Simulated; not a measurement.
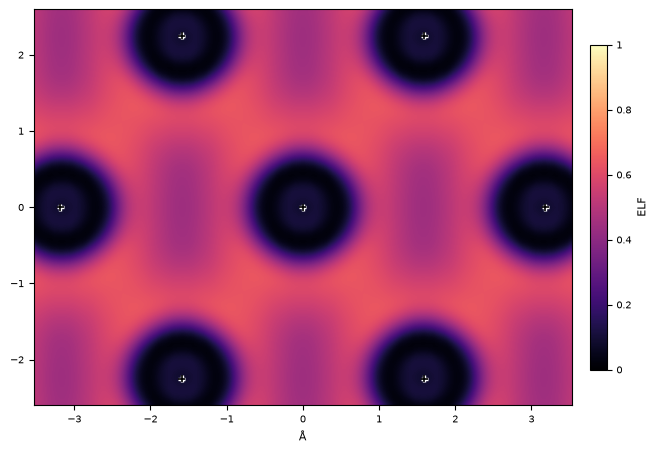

The electron localisation function on a plane through atoms (crosses mark nuclei in the plane).

Computed with Kohn-Sham DFT of a periodic cell, HF, built-in PAW.

Candidates:
A. Al, a = 3.18 Å, b = 3.18 Å, c = 3.18 Å, α = 90.00°, β = 90.00°, γ = 90.00°. Space group Im-3m; a cell that goes back to a database of computed crystals (as listed there, or changed since), not necessarily the ambient phase; computed pressure about 10 GPa in this cell.
B. Ge, a = 2.79 Å, b = 5.20 Å, c = 2.70 Å, α = 90.00°, β = 90.00°, γ = 90.00°. Space group Cmmm; a cell that goes back to a database of computed crystals (as listed there, or changed since), not necessarily the ambient phase; computed pressure about 5 GPa in this cell.

Q: Which system is this?

A: Candidate A: Al on the (101) plane of the conventional cell, which holds Al. Al–Al (2.76 Å): the ELF peaks at about 0.65 between the atoms.

Time and hardware: of two timed runs behind this (HF single point), the shorter took 3.1 s of wall time and the longer 8.2 s, on 2 threads of AMD EPYC 7R13 (Zen 3) or Arm Neoverse V1, plus one NVIDIA H100 GPU for one of the runs. The hosts were shared, so the times are rough. The program was a development build.
